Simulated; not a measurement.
# Single-point calculation of TiAl2

System: TiAl2 (6 atoms in the cell).
Method: DFT PBEsol, scalar-relativistic, plane waves, PAW, no spin polarisation.

The structure derives from an entry of the Crystallography Open Database. It belongs to a series of runs on one base structure; here: all atoms moved at random, sigma 0.1 A a component, cell strained at random, sigma 0.06. Figures and captions count atoms from 1; the log counts them from 0 in places.

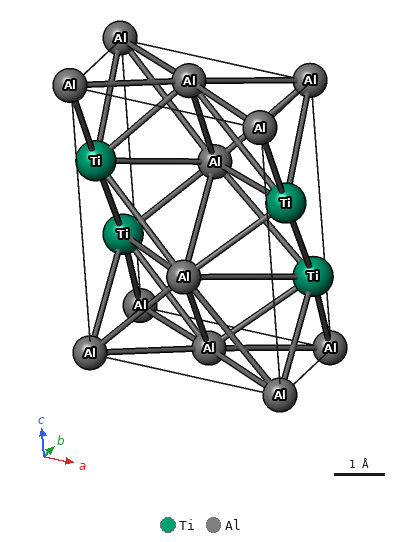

Figure 1. The structure (ball-and-stick view of the cell of the calculation, set on other vectors, seen slightly off an axis). An atom can appear more than once, as a periodic image. Near neighbours in the periodic cell (some may lie outside the picture): Ti has 10 Al at 2.46 to 3.16 Å and 2 Ti at 2.86 to 2.87 Å; Al has 8 Al at 2.61 to 3.13 Å and 4 Ti at 2.57 to 3.14 Å; Al has 6 Al at 2.44 to 3.13 Å and 6 Ti at 2.46 to 3.16 Å.

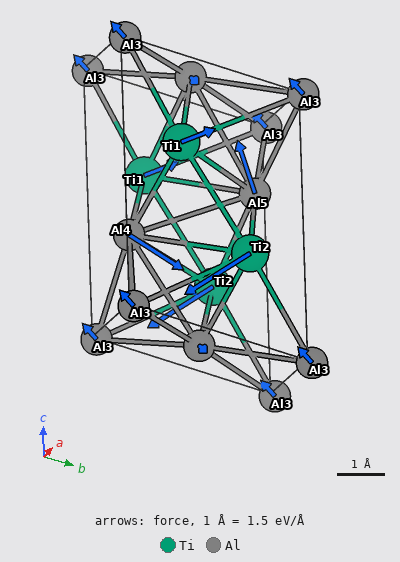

Figure 2. Forces on the atoms as blue arrows (ball-and-stick view of the cell of the calculation, set on other vectors, seen at an oblique angle; atoms are numbered from 1 in the order of the input). The largest act on Ti2 (2.70 eV/Å); Al4 (2.17 eV/Å); Al5 (1.91 eV/Å); Ti1 (1.30 eV/Å). The geometry is not a stationary point of this energy.

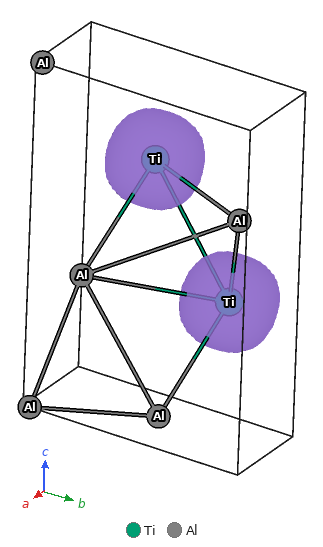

Figure 3. Isosurface of the valence pseudo-density at 0.6 e/Å³ (purple), seen slightly off an axis. Sticks mark near contacts. The outline is the cell set on symmetry axes. At this value the density breaks into separate islands; it holds about 50 % of the electrons treated as valence (semicore included). It is pinched off along the Al–Al (2.44 Å), Ti–Al (2.46 Å), Ti–Ti (2.86 Å) and Ti–Al (2.55 Å) contacts. On the grid the lowest density along these lines, outside the cores, is 0.31 e/Å³ (Al–Al, 2.44 Å), 0.3 e/Å³ (Ti–Al, 2.46 Å), 0.24 e/Å³ (Ti–Ti, 2.86 Å) and 0.28 e/Å³ (Ti–Al, 2.55 Å). The fields are those of the smooth PAW valence density.

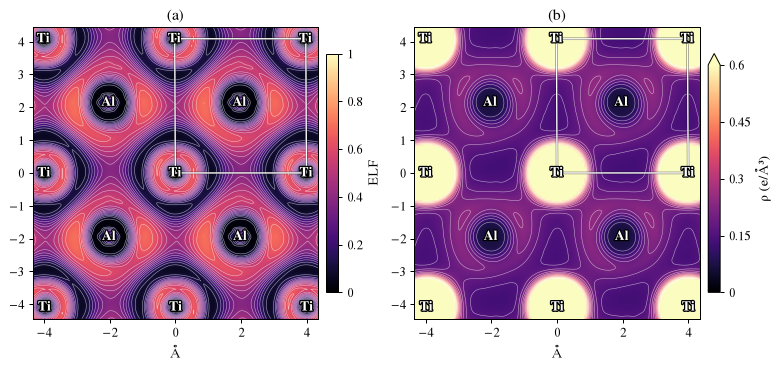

Figure 4. (a) ELF; (b) valence pseudo-density on the (001) plane of the conventional cell. Atoms in the plane: Ti and Al. Ti–Al (2.76 Å): ρ at the midpoint is about 0.22 e/Å³; the ELF is about 0.35 at the midpoint (metallic bonding. Away from the nuclei the density in this plane falls to 0.13 e/Å³ at its lowest. The strong features right at Ti lie inside the PAW spheres (semicore, d or f shells) and say nothing about bonding.

The input that produced these results follows, with the program's output.

**Input file**
```yaml
crystal:
  lattice:
    - [1.8284183407, -5.8480232309, 0.4725867924]
    - [2.2561979869, 5.9864691085, -0.4763231057]
    - [-0.0038050469, -0.3127530967, 3.980954491]
  atoms:
    - { symbol: Ti, position: [0.6539792111, 0.3216814435, 0.0109111696] }
    - { symbol: Ti, position: [0.3596101186, 0.6893493644, 0.0217848208] }
    - { symbol: Al, position: [0.029555217, 0.0273606611, -0.0131357213] }
    - { symbol: Al, position: [0.7774788962, 0.1214608959, 0.4920612021] }
    - { symbol: Al, position: [0.1914568555, 0.8407720181, 0.4980837592] }
    - { symbol: Al, position: [0.4879197016, 0.4993756169, 0.4902947696] }
basis:
  ecutwfc: 420
kpoints:
  mp_grid: { grid: [10, 10, 8] }
hamiltonian:
  xc: pbesol
scf:
  occupations: { method: gaussian, width: 0.15 }
output:
  forces: true
  stress: true
  eigenvalues: true
  write_density: true
  write_potential: true
  elf: true
  volumetric_format: npy
```

Launch command:
```bash
dft run input.yaml --threads 2 --pin off --max-ram 5120MiB --backend cpu --events-out ev --progress --plain --runs-dir out
```

**The program's output**
```
Engine: dft, aarch64-unknown-linux-gnu
Pseudopotentials: kind: paw
Pseudopotential: Ti, paw, valence charge 12, recommended cutoff 420 eV (normal), Ti.paw
Pseudopotential: Al, paw, valence charge 3, recommended cutoff 420 eV (normal), Al.paw
Functional definition: PBEsol
  exchange = pbesol_x
  correlation = pbesol_c
Crystal: 6 atoms, lattice volume = 95.495 Å³
Basis set: ecut = 420 eV, 1875 PW (Γ), exchange–correlation on 90×90×54 points (8 copies of the dense FFT grid, shifted against one another)
Bands: 24, of which v1, the nominal top of the filled ones, is band 18 counted from 1 (17 counted from 0)
Symmetry: 1 space group operations
Space group: P1 (ITA 1), of the structure as read, at distance tolerance 4.6e-5 Å
k-points: 404 of 800 (time reversal used)
Non-local potential: Ti, projectors of the file, l = 0: 3, l = 1: 2, l = 2: 3, l = 3: 1
Non-local potential: Al, projectors of the file, l = 0: 2, l = 1: 2, l = 2: 1
PAW form: soft (Blöchl's): semilocal exchange-correlation on the pseudo side does not see the compensation charge
PAW frozen core: Ti, regenerated for the run's functional, and the local potential with it (the file was generated under x = pbe(κ = 0.804, μ = 0.2195149727645171), c = pbe(β = 0.06672455060314922))
PAW frozen core: Al, regenerated for the run's functional, and the local potential with it (the file was generated under x = pbe(κ = 0.804, μ = 0.2195149727645171), c = pbe(β = 0.06672455060314922))
PAW one-centre angular grid: Ti, 590 points (default); XC on 64 Gauss nodes
PAW one-centre angular grid: Al, 110 points (default); XC on 64 Gauss nodes
Initial density: superposition of atomic densities (neutral atoms: chi_scale 0, normalization atom), corrected by the library's trained network
Initial wavefunctions: pseudopotential atomic-orbital guess
Functional: x = pbesol(κ = 0.804, μ = 0.12345679012345678), c = pbesol(β = 0.046)
SCF iter   1: F=—  HF=-7046.917345 eV  |F-HF|=—  |Δ(HF+E_count)|=         —  Δρ=5.41e-3  dr2=2.14e-2  ethr=1.77e-3  ⟨swp⟩=5.9  Hψ=48562  notcnv=0
preconditioner: auto → Kerker (q_TF=auto, 2.319 Å⁻¹)  [metal: Δε(μ)=0.005 eV  Ē_g=4.668 eV  σ=0.150 eV  W_gap=0.02  n_scr=24 (ndim 8)  ℏωp=17.0 eV  f_vac=0.000  D(μ)=3.50/eV (n_scr^D=30)]
SCF iter   2: F=—  HF=-7046.912695 eV  |F-HF|=—  |Δ(HF+E_count)|=   4.65e-3  Δρ=2.71e-3  dr2=6.40e-3  ethr=5.94e-5  ⟨swp⟩=1.0  Hψ=12931  notcnv=0
SCF iter   3: F=—  HF=-7046.911160 eV  |F-HF|=—  |Δ(HF+E_count)|=   1.54e-3  Δρ=4.89e-4  dr2=2.96e-4  ethr=1.78e-5  ⟨swp⟩=2.7  Hψ=13817  notcnv=0
SCF iter   4: F=—  HF=-7046.911085 eV  |F-HF|=—  |Δ(HF+E_count)|=   7.50e-5  Δρ=8.16e-5  dr2=8.48e-6  ethr=8.21e-7  ⟨swp⟩=2.2  Hψ=13062  notcnv=0
SCF iter   5: F=—  HF=-7046.911127 eV  |F-HF|=—  |Δ(HF+E_count)|=   4.20e-5  Δρ=2.40e-5  dr2=6.69e-7  ethr=2.36e-8  ⟨swp⟩=2.0  Hψ=13375  notcnv=0
SCF iter   6: F=-7046.911127 eV  HF=-7046.911127 eV  |F-HF|=1.06e-8  |Δ(HF+E_count)|=   1.55e-7  Δρ=5.29e-6  dr2=2.09e-8  ethr=2.78e-10  ⟨swp⟩=10.2  Hψ=62916  notcnv=0
SCF 1 converged in 6 iterations: F = -7046.911127 eV  dr2 = 2.09e-8
  Residual-converged pass: ⟨swp⟩=1.0  Hψ=11317  notcnv=0  max |occ|·‖R‖ = 7.1e-9 eV (tolerance 1.0e-8 eV)  dr2=2.09e-8  dr2_onsite=3.85e-9  max |Δocc| = 9.2e-11
  greatest PAW one-centre occupation: 0.999 electrons in one spin orbital (limit 2), on the Ti atom at site 0 (counted from 0), in its partial waves of l = 0
SCF converged after 6 iterations
Free energy (F): -7046.911127 eV
Harris-Foulkes:  -7046.911127 eV  (|F-HF|=1.06e-8)
Internal energy: -7046.871082 eV  (E = F + TS)
E sigma→0 (E₀):  -7046.891104 eV
Entropy (-TS):   -0.040045 eV (-6.674 meV/atom)
Fermi energy:    10.207003 eV
--- Per-component energies (eV) ---
  E_band       = -319.464930
  E_kinetic    = 643.865018
  E_local      = -2415.814159  (includes V_loc(G=0)·N_el)
  E_nonlocal   = 63.973179
  E_hartree    = 1055.149283
  E_xc         = -353.640555
  E_vxc        = -363.004499  (∫ρ·V_xc dr)
  E_paw        = -3866.538513  (= ΣΔE_a)
  E_vpaw       = -358.780027  (= ΣTr[D̂ρ^β])
  E_aug_tail   = 0.000220  (compensation charges beyond the density's cutoff)
  E_ewald      = -2174.220879
  E_core_change = 0.355325  (= ΣΔE_core)
  E_smearing   = -0.040045  (= −TS)
  E_closure    = 0.000000  (closes the sum)
  Σ components = -7046.911127   (vs F -7046.911127, Δ=0.00e0)
--- Forces (eV/Å), atoms counted from 1 ---
  atom   1  Ti     0.97555223     0.85186877    -0.03046815
  atom   2  Ti    -1.44256747    -1.54955076    -1.67257333
  atom   3  Al    -0.66064200     0.31466889     0.18028989
  atom   4  Al     2.01077644    -0.66499661     0.47068688
  atom   5  Al    -1.18841756     1.30843824     0.72431041
  atom   6  Al     0.30530378    -0.26042020     0.32775323
  max |Σ_I F_I| component: 8.33e-6 eV/Å
--- Stress (GPa, compression-positive) ---
       -3.478958      -5.684959       1.644196
       -5.684959       8.714220      16.669234
        1.644197      16.669235       5.845937
  P = ⅓ Tr σ = 3.6937 GPa (36.937 kbar)
--- Band table (eV; the first three rows and the last of 404) ---
  k-point 0: bands = ["-46.2059", "-46.1017", "-22.7111", "-22.6508", "-22.6184", "-22.5784", "-22.4519", "-22.4078", "0.2168", "4.3525", "4.4952", "7.8305", "8.0722", "8.5957", "8.7783", "9.2062", "9.3414", "9.8391", "10.3133", "10.5120", "10.6930", "11.1775", "11.4520", "12.9154"]
  k-point 1: bands = ["-46.2058", "-46.1016", "-22.7128", "-22.6521", "-22.6191", "-22.5791", "-22.4518", "-22.4076", "0.3705", "4.2813", "4.7558", "7.0451", "7.9668", "8.5631", "8.8767", "9.0698", "9.2269", "10.0448", "10.2436", "10.5446", "11.0078", "11.2264", "11.6222", "12.8975"]
  k-point 2: bands = ["-46.2055", "-46.1014", "-22.7173", "-22.6555", "-22.6208", "-22.5806", "-22.4515", "-22.4072", "0.8215", "4.2922", "5.2045", "5.6718", "7.7669", "8.4823", "8.7134", "8.9299", "9.3635", "10.0457", "10.2577", "10.7715", "11.0096", "11.2889", "12.4200", "12.5854"]
  k-point 403: bands = ["-46.2050", "-46.1013", "-22.7225", "-22.6574", "-22.6229", "-22.5791", "-22.4534", "-22.4126", "2.7343", "2.8866", "4.1235", "5.4424", "7.7825", "8.0052", "8.4375", "9.1728", "10.3348", "10.7443", "11.0795", "11.4104", "11.5777", "11.6292", "11.7714", "11.8745"]
```

**Summary**

| quantity | value |
| --- | --- |
| outcome | converged |
| space group (tolerance 0.01 Å) | P1 (1) |
| electrons treated | 36 |
| free energy | −7046.9111 eV |
| Fermi energy | 10.207 eV |
| gap on the k-point mesh | none (metallic) |
| pressure | 3.69 GPa |
| largest force (length of the vector) | 2.698 eV/Å |
| hardware | 2 threads of Arm Neoverse V1, 24 GiB of memory available, shared host |
| wall time | 69 s (CPU time 2.3 min) |
| peak memory | 0.93 GiB |
